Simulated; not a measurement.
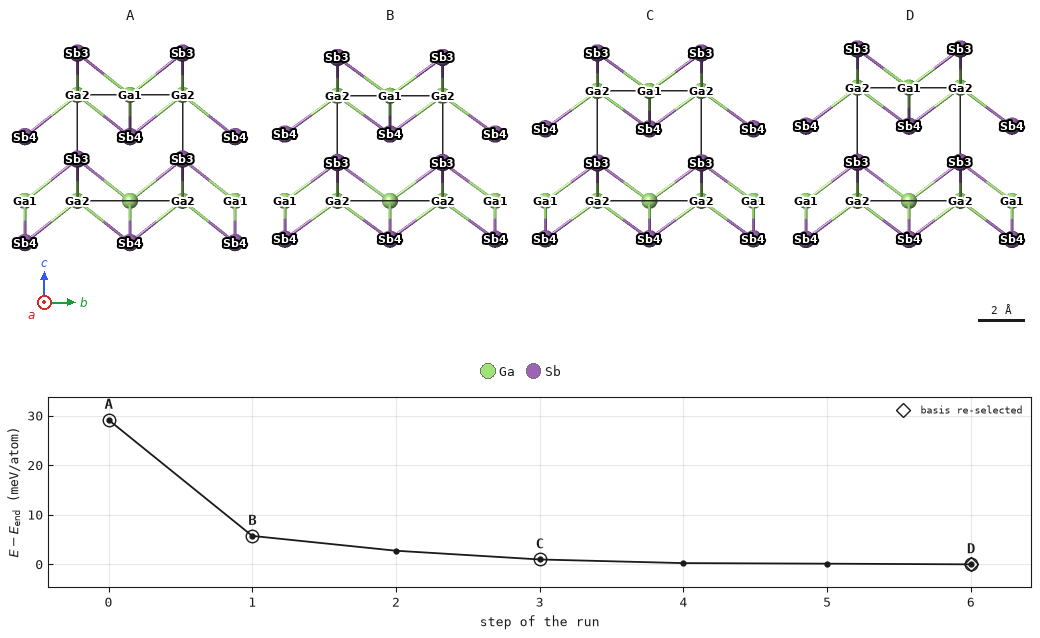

Frames of a relaxation of solid GaSb (a generated structure, set up in P4/nmm), marked on the history of the run. A ball-and-stick model of the cell of the calculation, seen along the a axis.

Case: Bi → Sb, In → Ga on all its sites, cell and atoms relaxed.

Level of theory: DFT PBE, scalar-relativistic, plane waves, PAW.

Input
```yaml
crystal:
  lattice:
    - [4.6375825458, 0.0, 0.0]
    - [0.0, 4.6375825458, 0.0]
    - [0.0, 0.0, 4.6747893442]
  atoms:
    - { symbol: Ga, position: [0.5, 0.5, 0.0] }
    - { symbol: Ga, position: [0.0, 0.0, 0.0] }
    - { symbol: Sb, position: [0.5, 0.0, 0.3939099258] }
    - { symbol: Sb, position: [0.0, 0.5, 0.6060900742] }
basis:
  ecutwfc: 420
kpoints:
  mp_grid: { grid: [10, 10, 10] }
hamiltonian:
  xc: pbe
scf:
  occupations: { method: gaussian, width: 0.1 }
output:
  forces: true
  stress: true
  eigenvalues: true
relax:
  adjacent_minimum: "off"
  f_tol: 0.01
  max_steps: 60
  cell: { stress_tol: 0.1 }
```

Command:
```bash
dft run input.yaml --threads 1 --pin off --max-ram 2560MiB --backend cpu --events-out ev --progress --plain --runs-dir out
```

Describe the path.

Answer. The largest moves relative to the cell, 0.27 Å, are those of Sb3 and Sb4. Sb3 goes along −c. Ga stays in place. The volume changes by +2.6 %, with a = b 4.638 → 4.543 Å (−2.0 %), c 4.675 → 4.997 Å (+6.9 %). Near-neighbour distances that change, for instance: Ga1–Sb3 2.961 → 2.838 Å. Among the angles between lasting bonds that change: Sb3–Ga1–Sb3 103.1° → 106.3°, Ga1–Sb3–Ga1 103.1° → 106.3°. The space group stays P4/nmm (No. 129). After 5 accepted moves (6 points after the start) the energy has fallen by 29.2 meV per atom. The largest force component goes from 0.49 to 0.0028 eV/Å. The pressure goes from −1.17 to 0.04 GPa. At 1 point the geometry stayed and the basis and grid were re-selected for the new cell (energy shift of 0.1 meV per atom at most each time). Energy changes below include the shifts from bases selected anew. From step 0 to 1: Sb atoms move most (0.14 Å), volume −0.8 %, energy −23.4 meV per atom. From step 1 to 3: Sb atoms move most (0.10 Å), volume +2.4 %, energy −4.8 meV per atom. From step 3 to 6: Sb atoms move most (0.02 Å), volume +1.0 %, energy −1.0 meV per atom.

```json
{"step": "0", "E − E(0), meV/atom": "0.00", "largest force component, eV/Å": "0.4912", "pressure, GPa": "-1.17", "volume, Å³/atom": "25.135", "note": ""}
{"step": "1", "E − E(0), meV/atom": "-23.43", "largest force component, eV/Å": "0.0912", "pressure, GPa": "0.10", "volume, Å³/atom": "24.937", "note": ""}
{"step": "2", "E − E(0), meV/atom": "-26.42", "largest force component, eV/Å": "0.0408", "pressure, GPa": "-0.11", "volume, Å³/atom": "25.493", "note": ""}
{"step": "3", "E − E(0), meV/atom": "-28.18", "largest force component, eV/Å": "0.0507", "pressure, GPa": "0.16", "volume, Å³/atom": "25.531", "note": ""}
{"step": "4", "E − E(0), meV/atom": "-28.92", "largest force component, eV/Å": "0.0321", "pressure, GPa": "-0.19", "volume, Å³/atom": "25.812", "note": ""}
{"step": "5", "E − E(0), meV/atom": "-29.03", "largest force component, eV/Å": "0.0030", "pressure, GPa": "0.04", "volume, Å³/atom": "25.788", "note": ""}
{"step": "6", "E − E(0), meV/atom": "-29.17", "largest force component, eV/Å": "0.0028", "pressure, GPa": "0.04", "volume, Å³/atom": "25.788", "note": "same geometry, new basis"}
```

Cost: the PBE cell relaxation behind this (4 atoms in its input) took 3.6 min on one thread of Intel Xeon Platinum 8259CL (Skylake/Cascade Lake), with a peak memory of 0.67 GiB. The host was shared, and the program was a development build.
